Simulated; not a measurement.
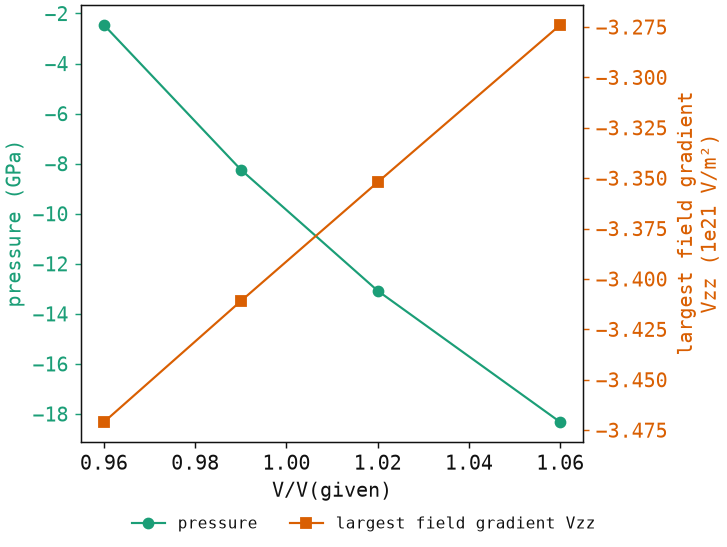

Method: periodic Kohn-Sham DFT of a crystal at fixed atoms, scaled to the stated factor times the given cell; pressure positive in compression. Level: LDA, collinear spin. The state reached is without moments.

- method: all-electron PAW
- relativity: scalar
- k mesh: 11×10×7
- occupations: Fermi–Dirac
- smearing width: 0.05 eV
- nucleus: Gaussian

Cell as given: a = 3.027 Å, b = 3.273 Å, c = 4.698 Å, α = 90.00°, β = 90.00°, γ = 90.00°; 4 atoms.

Caption: Pressure and largest field gradient Vzz against V/V(given) for SiNi, space group Pmmn (No. 59).

V(given) is 11.64 Å³/atom.

The pressure falls from −2.5 GPa at V/V(given) 0.96 to −18.3 GPa at 1.06. The largest field gradient Vzz rises from −3.471 1e21 V/m² at V/V(given) 0.96 to −3.274 1e21 V/m² at 1.06.

Keep in mind: no gap: field gradients move with the k mesh; the volumes run don't bracket the minimum of the energy, so any equilibrium value is extrapolated; the moment on Ni can depend on the start; the atomic fractions, and in a volume scan the shape, are frozen while scaling, which makes layered, chain and framework solids too stiff.

One of the inputs:
```
crystal:
  lattice:
    - [3.0466644252, 0.0, 0.0]
    - [0.0, 3.2951794398, 0.0]
    - [0.0, 0.0, 4.7288719001]
  atoms:
    - { symbol: Si, position: [0.5, 0.5, 0.8423] }
    - { symbol: Si, position: [0.0, 0.0, 0.1577] }
    - { symbol: Ni, position: [0.5, 0.5, 0.34422], spin: 1.5 }
    - { symbol: Ni, position: [0.0, 0.0, 0.65578], spin: 1.5 }
magnetization:
  spin_polarized: true
kpoints:
  mp_grid: { grid: [11, 10, 7] }
scf:
  occupations: { method: fermi_dirac, width: 0.05 }
hamiltonian:
  xc: lda
  pseudopotentials: { kind: all_electron, datasets: crystal }
output:
  forces: true
  stress: true
  eigenvalues: true
  efg: { contact_densities: true }
```

Launched with:
```bash
dft run input.yaml --threads 1 --pin off --max-ram 6144MiB --backend cpu --events-out ev --progress --plain --runs-dir out
```

Time and hardware: 4 timed runs behind this (inputs of 4 atoms) took 98 s to 2.8 min of wall time each, on one thread of Arm Neoverse V1. The hosts were shared, and the program was a development build.
